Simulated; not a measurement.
## Two runs on AlGaN$_{2}$

System: AlGaN$_{2}$ (4 atoms in the cell).
Method of run 1: DFT, PBEsol, plane waves, PAW, spin-polarised.

The structure derives from a Materials Project entry. Text and figures count atoms from 1; the logs count them from 0 in places.

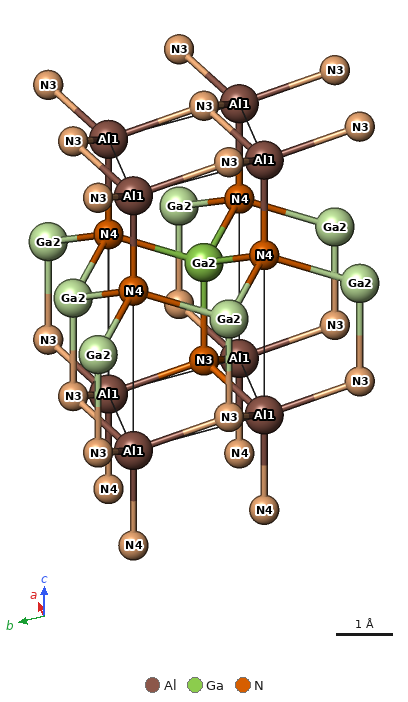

**Figure 1.** The structure as given in the input (ball-and-stick view of the cell of the calculation, seen at an oblique angle; neighbours outside the cell are drawn fainter; atoms are numbered from 1 in the order of the input).

**Input, run 1**
```yaml
crystal:
  lattice:
    - [3.0208097288, 0.0, 0.0]
    - [-1.5104048644, 2.6160979651, 0.0]
    - [0.0, 0.0, 4.8925132088]
  atoms:
    - { symbol: Al, position: [0.0, 0.0, 0.9998146411], spin: -2.0 }
    - { symbol: Ga, position: [0.6666666667, 0.3333333333, 0.4969192974], spin: -2.0 }
    - { symbol: "N", position: [0.6666666667, 0.3333333333, 0.1123398149], spin: -2.0 }
    - { symbol: "N", position: [0.0, 0.0, 0.6273262566], spin: 1.0 }
basis:
  ecutwfc: 420
kpoints:
  mp_grid: { grid: [12, 12, 6] }
hamiltonian:
  xc: pbesol
scf:
  occupations: { method: gaussian, width: 0.02 }
output:
  forces: true
  eigenvalues: true
  stress: true
relax:
  adjacent_minimum: "off"
  f_tol: 0.008
  max_steps: 40
accuracy: medium
magnetization:
  spin_polarized: true
```

Command:
```bash
dft run input.yaml --threads 1 --pin off --max-ram 2560MiB --backend cpu --events-out ev --progress --plain --runs-dir out
```

Hardware: 1 thread of Arm Neoverse V2, 128 GiB of memory available, shared host.

**Output, shortened to warnings, some set-up lines, iterations and results (run 1)**
```
Warning: output.stress: scf.convergence.dr2_threshold = 6.4e-8 eV (the default of a walk held to its f_tol) is looser than the 4e-10 eV advised for a printed stress (1e-10 eV for each atom of the cell: 4). What an SCF threshold leaves in a stress goes as its square root, and in the free energy as the threshold itself, and one threshold admits the most on a small cell: of the crystals measured, …
WARN: the starting moments were not kept: the SCF closed with an absolute magnetisation of 1.4e-5 μB, where they sum to 7 μB in size (4 sites). That is at most 0.1 of that sum. Measured as dr2_m measures the in/out step, that magnetisation stands 3.0e-11 eV from none, at or under the dr2_threshold of 1.6e-6 eV: it is no larger than a step whose dr2_m would equal this threshold. The system may …
Basis set: ecut = 420 eV, 725 PW (Γ), exchange–correlation on 48×48×72 points (8 copies of the dense FFT grid, shifted against one another)
Symmetry: 6 space group operations
k-points: 100 of 864 (time reversal used)
Initial density: superposition of atomic densities (chi_scale 0.1, normalization cell, long waves kept (reshape's long-wave potential 0.12 eV rms))
[...]
SCF iter   1: F=—  HF=-5027.188333 eV  |F-HF|=—  |Δ(HF+E_count)|=         —  Δρ=2.17e-1 (↑2.17e-1 ↓1.62e-1)  dr2=6.97e0  dr2_m=1.14e1  M=0.000 μB ∫|m|=0.533 μB  β_m=0.30  …
SCF iter   2: F=—  HF=-5026.860882 eV  |F-HF|=—  |Δ(HF+E_count)|=   3.27e-1  Δρ=1.42e-1 (↑1.42e-1 ↓1.18e-1)  dr2=7.59e-1  dr2_m=5.78e0  M=0.000 μB ∫|m|=0.416 μB  β_m=0.30  …
SCF iter   3: F=—  HF=-5027.497973 eV  |F-HF|=—  |Δ(HF+E_count)|=   6.37e-1  Δρ=9.58e-2 (↑9.58e-2 ↓8.81e-2)  dr2=1.44e-1  dr2_m=2.92e0  M=0.000 μB ∫|m|=0.325 μB  β_m=0.30  …
SCF iter   4: F=—  HF=-5027.887563 eV  |F-HF|=—  |Δ(HF+E_count)|=   3.90e-1  Δρ=6.48e-2 (↑6.41e-2 ↓6.48e-2)  dr2=3.24e-3  dr2_m=1.47e0  M=0.000 μB ∫|m|=0.256 μB  β_m=0.30  …
SCF iter   5: F=—  HF=-5028.102332 eV  |F-HF|=—  |Δ(HF+E_count)|=   2.15e-1  Δρ=4.62e-2 (↑4.57e-2 ↓4.62e-2)  dr2=2.37e-4  dr2_m=7.49e-1  M=0.000 μB ∫|m|=0.200 μB  β_m=0.30  …
[... 26 lines ...]
SCF iter   6: F=-5028.338959 eV  HF=-5028.338959 eV  |F-HF|=2.26e-10  |Δ(HF+E_count)|=   2.31e-9  Δρ=1.23e-6 (↑1.23e-6 ↓1.16e-6)  dr2=9.05e-11  dr2_m=4.80e-10  M=0.000 μB …
SCF iter   7: F=-5028.338959 eV  HF=-5028.338959 eV  |F-HF|=2.16e-10  |Δ(HF+E_count)|=  4.30e-10  Δρ=4.08e-7 (↑4.08e-7 ↓3.96e-7)  dr2=1.70e-10  dr2_m=2.62e-11  M=0.000 μB …
SCF iter   8: F=-5028.338959 eV  HF=-5028.338959 eV  |F-HF|=1.46e-11  |Δ(HF+E_count)|=  5.55e-11  Δρ=1.75e-7 (↑1.37e-7 ↓1.75e-7)  dr2=1.52e-11  dr2_m=5.05e-12  M=0.000 μB …
SCF 3 converged in 8 iterations: F = -5028.338959 eV  dr2 = 1.52e-11
relax step   3: F+E_penalty+E_count = -5028.33895860 eV  Δ(F+E_penalty+E_count) = -2.454e-5 eV  max|allowed force component| = 1.063e-3 eV/Å  Δτ_max = 0.0007 Å  (8 SCF iters, …
SCF converged after 8 iterations
Magnetization: 0.0000 μB (13.0000 up, 13.0000 down)
Absolute magnetization: 0.0000 μB (∫|ρ↑−ρ↓|, with the PAW one-centre terms)
Spin contamination: 0.0000 ħ² per cell (⟨S²⟩ above its minimum at these occupations)
Per-site moments (μB) at R_I (Å): [(-1.6142162467204837e-8, 0.751682056080027), (1.2268361827125407e-8, 0.7665292728820366), (4.187070544642419e-7, 0.7540298454393956), (-3.498666649685308e-7, 0.751682056080027)]
Free energy (F): -5028.338959 eV
Harris-Foulkes:  -5028.338959 eV  (|F-HF|=1.46e-11)
Internal energy: -5028.338959 eV  (E = F + TS)
E sigma→0 (E₀):  -5028.338959 eV
Fermi energy:    12.014704 eV
--- Per-component energies (eV) ---
  E_band       = 37.154611
  E_kinetic    = 416.669409
  E_local      = -2464.397199  (includes V_loc(G=0)·N_el)
  E_nonlocal   = 533.095740
  E_hartree    = 1129.064717
  E_xc         = -232.175879
  E_vxc        = -246.187573  (∫ρ·V_xc dr)
  E_paw        = -2654.220063  (= ΣΔE_a)
  E_vpaw       = -460.155309  (= ΣTr[D̂ρ^β])
  E_aug_tail   = 0.000071  (compensation charges beyond the density's cutoff)
  E_ewald      = -1757.314070
  E_core_change = 0.938314  (= ΣΔE_core)
  E_smearing   = -0.000000  (= −TS)
  E_closure    = -0.000000  (closes the sum)
  Σ components = -5028.338959   (vs F -5028.338959, Δ=0.00e0)
--- Forces (eV/Å), atoms counted from 1 ---
  atom   1  Al     0.00000000     0.00000000     0.00018143
  atom   2  Ga    -0.00000000    -0.00000000    -0.00104698
  atom   3  N      0.00000000     0.00000000     0.00106160
  atom   4  N     -0.00000000    -0.00000000    -0.00020007
  max |Σ_I F_I| component: 4.01e-6 eV/Å
--- Stress (GPa, compression-positive) ---
       31.022003       0.000000      -0.000000
        0.000000      31.022003      -0.000000
       -0.000000      -0.000000      30.211828
  P = ⅓ Tr σ = 30.7519 GPa (307.519 kbar)
--- Relaxed structure (3 steps of the walk, 3 accepted, 0 SCFs on fresh bases) ---
  F+E_penalty+E_count = -5028.33895860 eV   max|allowed force component| = 1.063e-3 eV/Å
  atoms:
    - { symbol: Al, position: [-3.700743415524895e-17, 3.1778617254076174e-33, 1.0001307297561155] }
    - { symbol: Ga, position: [0.6666666666666667, 0.3333333333333334, 0.49658233932255014] }
    - { symbol: N, position: [0.6666666666666667, 0.3333333333333334, 0.11201499709416421] }
    - { symbol: N, position: [-3.700743415524895e-17, -2.907927524793843e-33, 0.6276719438271705] }
```

The input of run 2 differs as follows (lines with − go, lines with + come):
```diff
-    - { symbol: Al, position: [0.0, 0.0, 0.9998146411], spin: -2.0 }
-    - { symbol: Ga, position: [0.6666666667, 0.3333333333, 0.4969192974], spin: -2.0 }
-    - { symbol: "N", position: [0.6666666667, 0.3333333333, 0.1123398149], spin: -2.0 }
-    - { symbol: "N", position: [0.0, 0.0, 0.6273262566], spin: 1.0 }
+    - { symbol: Al, position: [0.0, 0.0, 0.9998146411] }
+    - { symbol: Ga, position: [0.6666666667, 0.3333333333, 0.4969192974] }
+    - { symbol: "N", position: [0.6666666667, 0.3333333333, 0.1123398149] }
+    - { symbol: "N", position: [0.0, 0.0, 0.6273262566] }
-accuracy: medium
-magnetization:
-  spin_polarized: true
```

Predict how the results change.

The energy is the same within 0.01 meV per atom. The SCF takes 18 iterations over all geometry steps against 30. On the same kind of shared host run 2 took about 0.28 times as long. The two runs start from different initial densities, which also moves the count.

**Output, shortened to warnings, some set-up lines, iterations and results (run 2)**
```
Warning: output.stress: scf.convergence.dr2_threshold = 6.4e-8 eV (the default of a walk held to its f_tol) is looser than the 4e-10 eV advised for a printed stress (1e-10 eV for each atom of the cell: 4). What an SCF threshold leaves in a stress goes as its square root, and in the free energy as the threshold itself, and one threshold admits the most on a small cell: of the crystals measured, …
Basis set: ecut = 420 eV, 725 PW (Γ), exchange–correlation on 48×48×72 points (8 copies of the dense FFT grid, shifted against one another)
Symmetry: 6 space group operations
k-points: 100 of 864 (time reversal used)
Initial density: superposition of atomic densities (neutral atoms: chi_scale 0, normalization atom), corrected by the library's trained network
[...]
SCF iter   1: F=—  HF=-5028.357054 eV  |F-HF|=—  |Δ(HF+E_count)|=         —  Δρ=1.23e-2  dr2=5.88e-2  ethr=1.77e-3  ⟨swp⟩=6.2  Hψ=9254  notcnv=0
SCF iter   2: F=—  HF=-5028.339492 eV  |F-HF|=—  |Δ(HF+E_count)|=   1.76e-2  Δρ=2.13e-3  dr2=2.04e-3  ethr=2.26e-4  ⟨swp⟩=2.7  Hψ=3797  notcnv=0
SCF iter   3: F=—  HF=-5028.338897 eV  |F-HF|=—  |Δ(HF+E_count)|=   5.95e-4  Δρ=7.31e-4  dr2=1.06e-4  ethr=7.83e-6  ⟨swp⟩=2.0  Hψ=2686  notcnv=0
SCF iter   4: F=—  HF=-5028.338813 eV  |F-HF|=—  |Δ(HF+E_count)|=   8.47e-5  Δρ=1.57e-4  dr2=7.30e-6  ethr=4.09e-7  ⟨swp⟩=2.1  Hψ=2932  notcnv=0
SCF iter   5: F=-5028.338806 eV  HF=-5028.338806 eV  |F-HF|=2.17e-7  |Δ(HF+E_count)|=   6.91e-6  Δρ=5.23e-5  dr2=5.39e-7  ethr=2.81e-8  ⟨swp⟩=2.0  Hψ=2997  notcnv=0
[... 14 lines ...]
SCF iter   4: F=-5028.338959 eV  HF=-5028.338959 eV  |F-HF|=1.87e-9  |Δ(HF+E_count)|=   9.27e-9  Δρ=5.38e-6  dr2=3.73e-9  ethr=2.94e-10  ⟨swp⟩=2.0  Hψ=2263  notcnv=0
SCF iter   5: F=-5028.338959 eV  HF=-5028.338959 eV  |F-HF|=3.51e-10  |Δ(HF+E_count)|=   2.65e-9  Δρ=1.24e-6  dr2=3.11e-10  ethr=1.44e-11  ⟨swp⟩=2.0  Hψ=2804  notcnv=0
SCF iter   6: F=-5028.338959 eV  HF=-5028.338959 eV  |F-HF|=6.09e-11  |Δ(HF+E_count)|=  3.64e-11  Δρ=3.50e-7  dr2=2.19e-11  ethr=1.20e-12  ⟨swp⟩=1.0  Hψ=5106  notcnv=0
SCF 3 converged in 6 iterations: F = -5028.338959 eV  dr2 = 2.19e-11
relax step   3: F+E_penalty+E_count = -5028.33895858 eV  Δ(F+E_penalty+E_count) = -2.468e-5 eV  max|allowed force component| = 1.365e-3 eV/Å  Δτ_max = 0.0007 Å  (6 SCF iters, …
SCF converged after 6 iterations
Free energy (F): -5028.338959 eV
Harris-Foulkes:  -5028.338959 eV  (|F-HF|=6.09e-11)
Internal energy: -5028.338959 eV  (E = F + TS)
E sigma→0 (E₀):  -5028.338959 eV
Fermi energy:    12.014686 eV
--- Per-component energies (eV) ---
  E_band       = 37.154176
  E_kinetic    = 416.669344
  E_local      = -2464.391341  (includes V_loc(G=0)·N_el)
  E_nonlocal   = 533.095729
  E_hartree    = 1129.061784
  E_xc         = -232.175842
  E_vxc        = -246.187521  (∫ρ·V_xc dr)
  E_paw        = -2654.220051  (= ΣΔE_a)
  E_vpaw       = -460.155479  (= ΣTr[D̂ρ^β])
  E_aug_tail   = 0.000071  (compensation charges beyond the density's cutoff)
  E_ewald      = -1757.316967
  E_core_change = 0.938314  (= ΣΔE_core)
  E_smearing   = -0.000000  (= −TS)
  E_closure    = -0.000000  (closes the sum)
  Σ components = -5028.338959   (vs F -5028.338959, Δ=0.00e0)
--- Forces (eV/Å), atoms counted from 1 ---
  atom   1  Al     0.00000000     0.00000000     0.00031919
  atom   2  Ga    -0.00000000    -0.00000000    -0.00118398
  atom   3  N      0.00000000     0.00000000     0.00136569
  atom   4  N     -0.00000000    -0.00000000    -0.00049856
  max |Σ_I F_I| component: 2.34e-6 eV/Å
--- Stress (GPa, compression-positive) ---
       31.022018       0.000000      -0.000000
        0.000000      31.022018      -0.000000
       -0.000000      -0.000000      30.211736
  P = ⅓ Tr σ = 30.7519 GPa (307.519 kbar)
--- Relaxed structure (3 steps of the walk, 3 accepted, 0 SCFs on fresh bases) ---
  F+E_penalty+E_count = -5028.33895858 eV   max|allowed force component| = 1.365e-3 eV/Å
  atoms:
    - { symbol: Al, position: [-2.775557561562891e-17, 3.3250985621060404e-33, 1.0001303103682124] }
    - { symbol: Ga, position: [0.6666666666666667, 0.3333333333333334, 0.49658293552128735] }
    - { symbol: N, position: [0.6666666666666667, 0.3333333333333334, 0.11201312455476736] }
    - { symbol: N, position: [-2.7755575615628914e-17, -2.662532796963139e-33, 0.6276736395557331] }
```

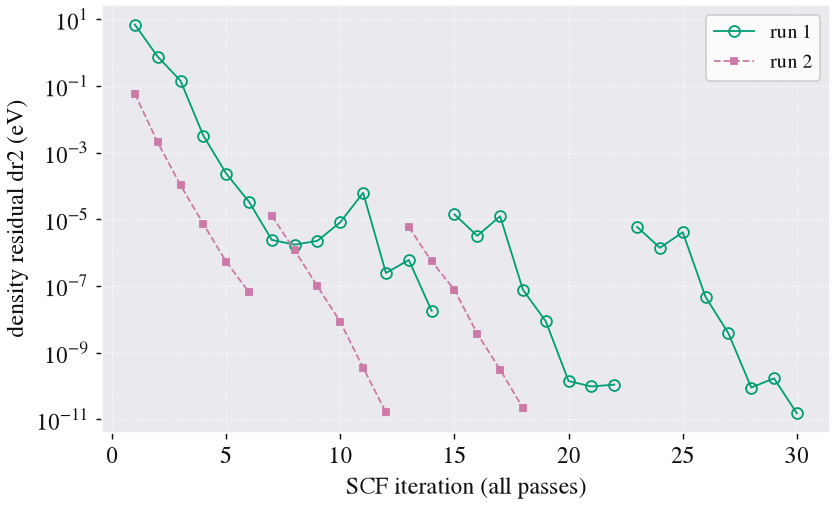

**Figure 2.** Convergence of the two runs: density residual dr2 against the SCF iteration. A break in a curve parts two SCF passes. Run 1 takes 30 iterations in all, and run 2 takes 18.

**The two runs side by side**

```tsv
quantity	run 1	run 2
outcome	converged	converged
free energy per atom (eV)	−1257.0847	−1257.0847
gap on the mesh (eV)	3.70	3.70
net moment of the cell (μB)	0.00	–
absolute moment of the cell (μB)	0.00	–
pressure (GPa)	30.75	30.75
largest force (eV/Å)	0.001	0.001
SCF iterations	30	18
irreducible k-points	100	100
wall time (shared host)	74 s	21 s
```

For both runs: The cell is under a pressure of 31 GPa at this level, so it is not at its volume of zero pressure. For run 1: Warnings: starting moments were lost or changed; the SCF threshold is looser than advised for the printed stress. For run 2: Warnings: the SCF threshold is looser than advised for the printed stress.
